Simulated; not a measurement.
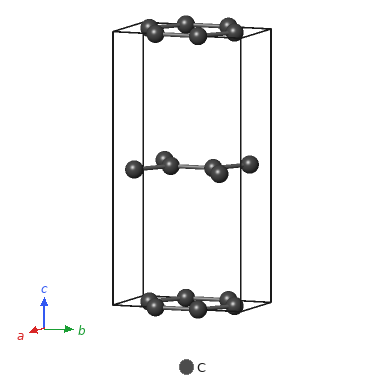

System: C, space group Fmmm (No. 69). The picture shows the conventional cell.

Starting cell:
```xyz
4
Lattice="1.2333 -2.1360 0.0000 1.2333 2.1360 0.0000 0.0000 0.0000 8.5275" Properties=species:S:1:pos:R:3 pbc="T T T"
C     1.2333    1.7800    6.3961
C     1.2333   -0.3560    2.1314
C     1.2333   -1.7800    2.1314
C     1.2333    0.3560    6.3961
```

Computed with an electronic-structure code: elements put in turn on all sites of one element of the given relaxed cell, each crystal relaxed again keeping its symmetry; energy over elements is per atom, over the elements' standard states; plane waves with PAW datasets, Γ-centred k mesh; energies extrapolated to zero smearing. Level: PBE, no spin polarisation.

```json
{"setting": "wave cutoff", "value": "420 eV"}
```

What does the calculation give for the formation energies of the crystals made by putting other elements on the sites of C? The cases: Pb; Ge; Sn.

The lowest is Pb, at 0.1000 eV/atom; the next, Sn, is 0.0015 eV/atom higher. In rising order: Pb (0.1000), Sn (0.1015), Ge (0.2172), in eV/atom. The volume per atom, in Å³, is 35.3 for Pb, 21.4 for Ge and 32.1 for Sn.

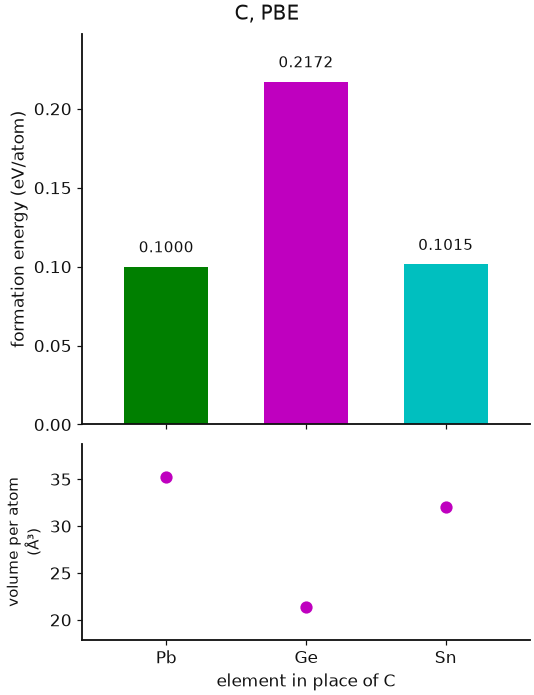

Note: structure snapped to symmetry.

Run times: 4 timed runs behind this (PBE cell relaxation; inputs of 4 atoms) took 24 s to 6.2 min of wall time each, on one thread of AMD EPYC 7R43 (Zen 3) or Arm Neoverse V2. Launch command: `dft run input.yaml --threads 1 --pin off --max-ram 2560MiB --backend cpu --events-out ev --progress --plain --runs-dir out`. The hosts were shared with other jobs. The program was a development build.
